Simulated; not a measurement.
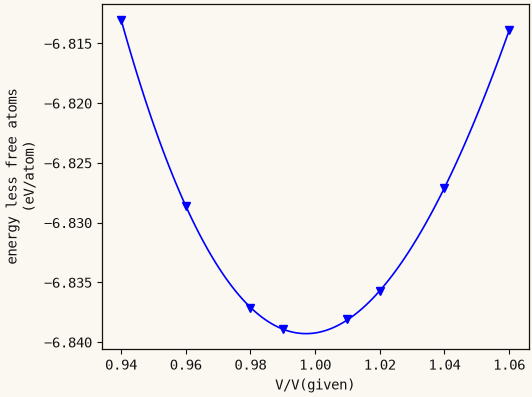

Plotted: energy less free atoms against V/V(given) for CoSi₂, space group Fm-3m (No. 225).

Starting cell:
```
Co Si
1.0
     0.00000    2.68250    2.68250
     2.68250    0.00000    2.68250
     2.68250    2.68250    0.00000
Co Si
1 2
Cartesian
  0.0000 0.0000 0.0000
  1.3413 1.3413 1.3413
  4.0237 4.0237 4.0237
```

Calculation: periodic Kohn-Sham DFT of a crystal at fixed atoms, scaled to the stated factor times the given cell; pressure positive in compression, energy less spherical unpolarised free atoms. Level: PBE, collinear spin. The state reached is without moments.

method all-electron LAPW; relativity scalar; k mesh 11×11×11; occupations Fermi–Dirac; smearing width 0.05 eV; basis error target 1 (meV/atom); nucleus Gaussian.

V(given) is 12.87 Å³/atom.

From this curve and the settings, what does the calculation give for the pressure at the same points?

The pressure falls from 12.1 GPa at V/V(given) 0.94 to −9.5 GPa at 1.06, and changes sign near 1.00.

```tsv
V/V(given)	pressure (GPa)
0.94	12.1
0.96	7.4
0.98	3.2
0.99	1.3
1.01	-2.2
1.02	-3.8
1.04	-6.8
1.06	-9.5
```

Note: the moment on Co can depend on the start.

Run times: 8 timed runs behind this (inputs of 3 atoms) needed 28 to 36 s of wall time each (median 32 s), on one thread of Intel Xeon 6975P-C (Granite Rapids) or Intel Xeon Platinum 8581C (Emerald Rapids). The hosts were shared, so the times are rough. The program was a development build.
